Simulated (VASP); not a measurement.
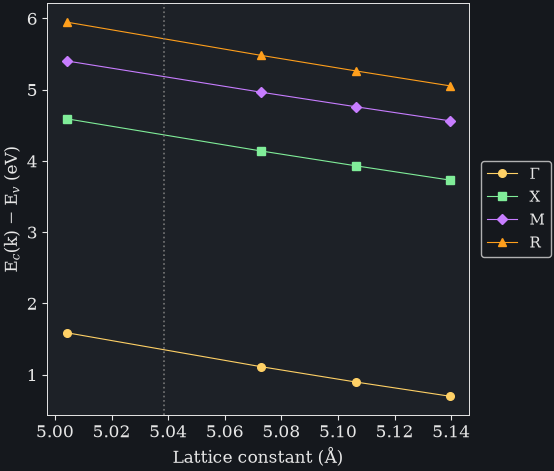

Lowest conduction level at each named k point, counted from the valence-band top at X. One run is left out (dotted line).

System: SnO$_{2}$, space group Pa-3, 12 atoms in the cell. The cell is scaled at fixed shape and fractional positions. Level of theory: LDA, VASP PAW LDA potentials, release 64 (Sn_d, O), no spin polarisation, no spin-orbit coupling, 4×4×4 k mesh, 520 eV cutoff, Gaussian smearing of 0.02 eV; code VASP 6.6.1.

```
       cell  Γ (eV)  X (eV)  M (eV)  R (eV)  pressure (GPa)
a = 5.004 Å    1.59    4.59    5.40    5.95            10.9
a = 5.073 Å    1.11    4.14    4.97    5.48             0.3
a = 5.106 Å    0.90    3.93    4.76    5.26            −4.1
a = 5.139 Å    0.70    3.73    4.56    5.05            −8.0
```

What does the missing run, at a = 5.039 Å, give?

Fits through the other points against the logarithm of the volume give 1.34 eV at Γ (a parabola), 4.37 eV at X (a straight line), 5.18 eV at M (a straight line) and 5.71 eV at R (a straight line). The run itself gives 1.34, 4.36, 5.18 and 5.71 eV, within 0.01 eV of the estimates.

What are the deformation potentials dE/d ln V?

Straight lines against ln V have slopes of −11.1 eV at Γ, −10.7 eV at X, −10.5 eV at M and −11.2 eV at R.

LDA, GGA and most meta-GGA functionals understate gaps. Most measured crystals of this composition in the Crystallography Open Database have another space group (No. 136). The usual form of SnO2 is rutile.

Cost: 5 timed runs behind this (LDA equation of state; inputs of 12 atoms) took 35 to 38 s of wall time each (median 37 s), on 4 MPI ranks of AMD EPYC 7R13 (Zen 3). Launch command: `mpirun -np 4 vasp_std > vasp.out`. The hosts were shared with other jobs, which can slow a run.
